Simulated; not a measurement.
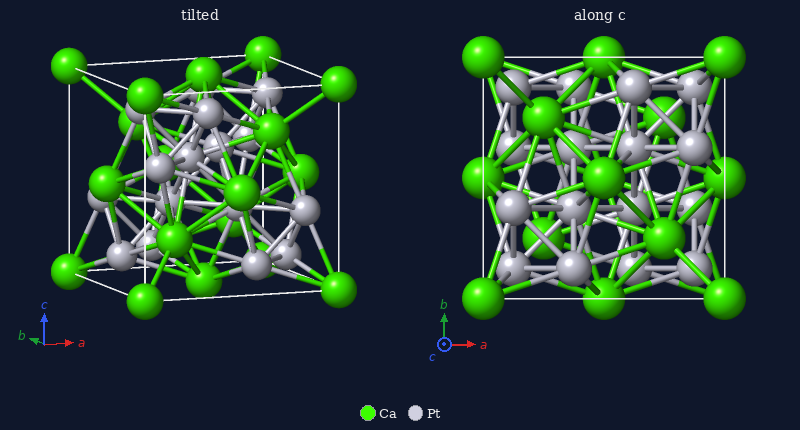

View slightly off an axis and along the c axis, drawn as a ball-and-stick model. Atoms at the boundary of the conventional unit cell (the box) are drawn once for each face, edge or corner they touch.

The lattice constants are a = 7.66 Å, b = 7.66 Å, c = 7.66 Å, α = 90.00°, β = 90.00°, γ = 90.00°.

Sticks mark Ca–Ca up to 3.64 Å, Ca–Pt up to 3.56 Å, Pt–Pt up to 3.03 Å (cut-off distances).

The composition is CaPt2.

**State the lattice type.**

Face-centred cubic.

**State the space group and its number.**

Fd-3m (No. 227), with Ca on 8a and Pt on 16d.

**Which prototype does it follow?**

Cubic Laves phase (C15, MgCu₂ type).

The initial geometry was a structure listed in the Materials Project. Earlier steps of the study may have refined or changed the cell and positions. It was run through an electronic-structure code as a DFT input.

Time and hardware: the PBE single point behind this (6 atoms in its input) took 3.1 s (wall time) on one thread of Arm Neoverse V1, with a peak memory of 0.37 GiB. The host was shared, and the program was a development build.
